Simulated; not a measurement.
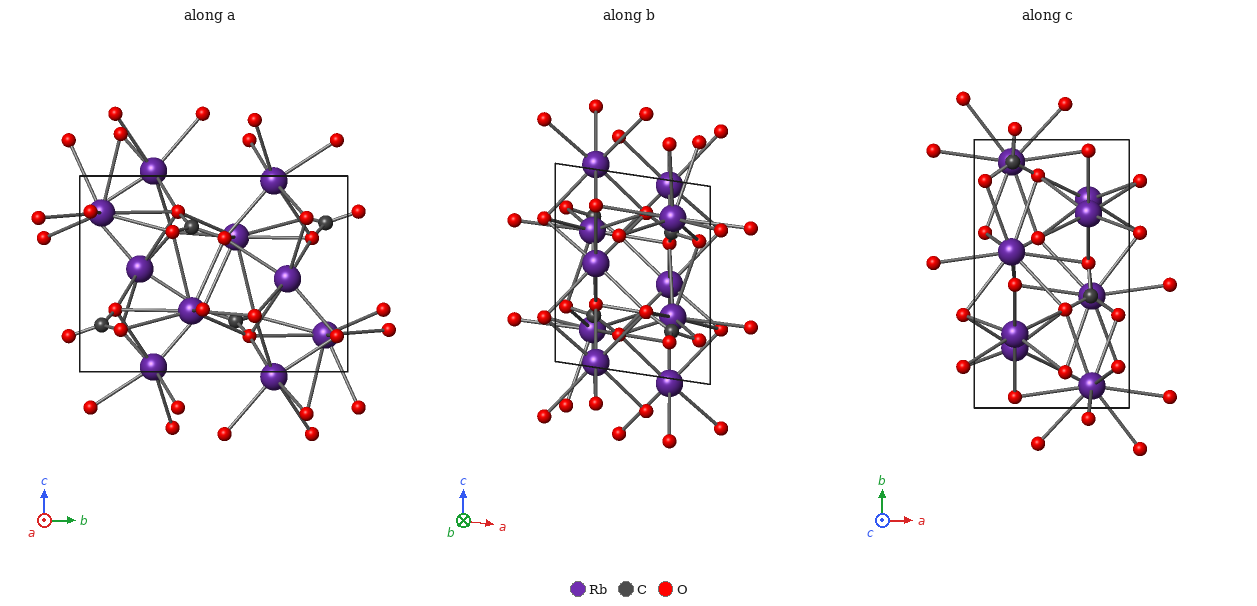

This ball-and-stick model is shown along the a axis, along the b axis and along the c axis. The parallelepiped is the conventional unit cell. Some atoms of the next cells are drawn as well.

Bonds shown: C–O up to 1.65 Å, O–Rb up to 3.60 Å (cut-off distances).

The composition is Rb₂CO₃.

> What are the neighbours of C?

Each C has three O in a trigonal planar arrangement.

> Describe the bonded network.

With all bonds counted the structure is a three-dimensional framework. Leaving out the bonds to Rb, what remains is separate CO3 groups.

It goes back to a structure listed in the Materials Project. Earlier steps of the study may have refined or changed the cell and positions. A calculation with the program used it as input.

The run behind this (24 atoms in its input) took 79 s on one thread of Arm Neoverse V1. The host was shared, so the time is rough. The program was a development build.
